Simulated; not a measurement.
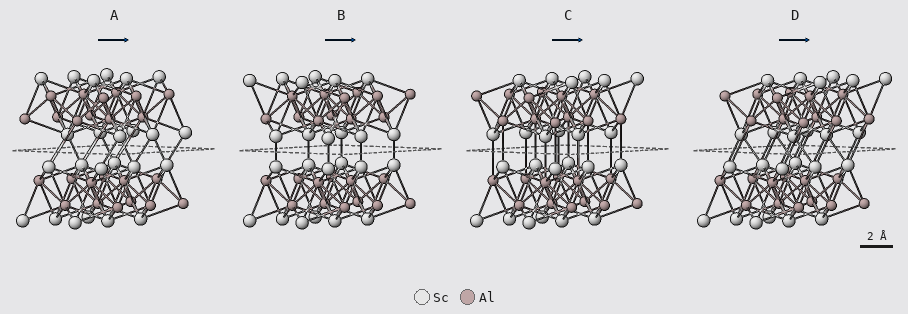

Crystalline ScAl (Cmcm): the crystal above a cut along the (0 −1 0) plane of the conventional cell (between a plane of Sc below and one of Sc above, 1.98 Å apart) is slid rigidly by fractions of an in-plane lattice vector 5.49 Å long (a generalised stacking fault). One cut stands in each cell, which starts 11.0 Å high; nothing is relaxed, and the dashed outline marks the cut, the arrow on top the direction of slip. Style: ball-and-stick. Shown: the layers on both sides of the cut, from the side, nearly along the cut plane.

Level of theory: DFT r2SCAN, scalar-relativistic, plane waves, PAW. Set-up: plane-wave cutoff 500 eV; k-point mesh 14 × 11 × 5; occupations gaussian; smearing width 0.15 eV; no spin polarisation. Energies (free energies at the smearing named) are counted from the relaxed crystal.

**Order these geometries by energy, lowest first.**

Lowest first: C (the slip 0.00, 0 mJ/m²), D (the slip 0.25, 1480 mJ/m²), A (the slip 0.333, 2594 mJ/m²), B (the slip 0.50, 4696 mJ/m²). Over the whole scan: the curve starts and ends at zero, since a full lattice vector restores the crystal. Its highest computed point is 4696 mJ/m² at slip 0.50, which the unstable stacking-fault energy of this rigid path equals or slightly exceeds. No local minimum shows among the points, so there is no metastable fault on this line. The path is symmetric about half-way. Relaxation across the fault would lower the values.

Time and hardware: 7 of the runs behind this (r2SCAN single point; inputs of 8 atoms) took 15 to 56 s of wall time each (median 46 s), on 2 threads of AMD EPYC 9R45 (Zen 5). Launch command: `dft run input.yaml --threads 2 --pin off --max-ram 5120MiB --backend cpu --events-out ev --progress --plain --runs-dir out`. The hosts were shared, so the times are rough. The program was a development build.
